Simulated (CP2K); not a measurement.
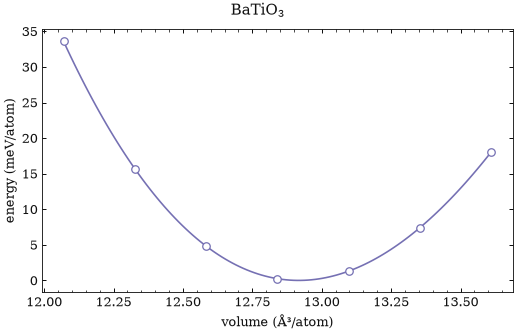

Plotted: energy against volume for BaTiO₃, space group R3m (No. 160).

Structure:
```cif
data_structure
_symmetry_space_group_name_H-M 'P 1'
_symmetry_Int_Tables_number 1
_cell_length_a 4.0042
_cell_length_b 4.0042
_cell_length_c 4.0042
_cell_angle_alpha 89.837
_cell_angle_beta 89.837
_cell_angle_gamma 89.837
_cell_volume 64.20
loop_
_atom_site_label
_atom_site_type_symbol
_atom_site_fract_x
_atom_site_fract_y
_atom_site_fract_z
_atom_site_occupancy
Ba1 Ba 0.00000 0.00000 0.00000 1
Ti1 Ti 0.48450 0.48450 0.48450 1
O1 O 0.50860 0.01750 0.50860 1
O2 O 0.01750 0.50860 0.50860 1
O3 O 0.50860 0.50860 0.01750 1
```

Calculation (CP2K 2026.2): DFT in Gaussian orbitals with a plane-wave density, no spin polarisation; energies at scaled volumes of the given cell, shape and fractions fixed, counted from the fit's minimum, third-order Birch-Murnaghan fit. Level: PBEsol.

```tsv
setting	value
k mesh	7×7×7
occupations	Fermi–Dirac
smearing width	0.05 eV
potentials	GTH PBE with UZH TZVP basis
density cutoff	8163 eV
program settings	ngrids 4, basis sets Ba TZVP-MOLOPT-PBE-GTH-q10, basis sets Ti TZVP-MOLOPT-PBE-GTH-q12, basis sets O TZVP-MOLOPT-PBE-GTH-q6, cutoff ry 600 Ry
```

From this curve and the settings, what does the calculation give for the pressure at the same points?

The pressure falls from 13.53 GPa at volume 12.07 Å³/atom to −7.96 GPa at 13.61 Å³/atom, and changes sign near 12.92 Å³/atom.

| volume (Å³/atom) | pressure (GPa) |
| --- | --- |
| 12.07 | 13.53 |
| 12.33 | 8.90 |
| 12.58 | 4.76 |
| 12.84 | 1.04 |
| 13.10 | −2.29 |
| 13.35 | −5.28 |
| 13.61 | −7.96 |

Limits of the calculation: the atomic fractions, and in a volume scan the shape, are frozen while scaling, which makes layered, chain and framework solids too stiff.

Cost: the PBEsol equation of state behind this (5 atoms in its input) took 9.4 min of wall time on 4 threads of AMD EPYC 7R43 (Zen 3). The host was shared, so the time is rough.
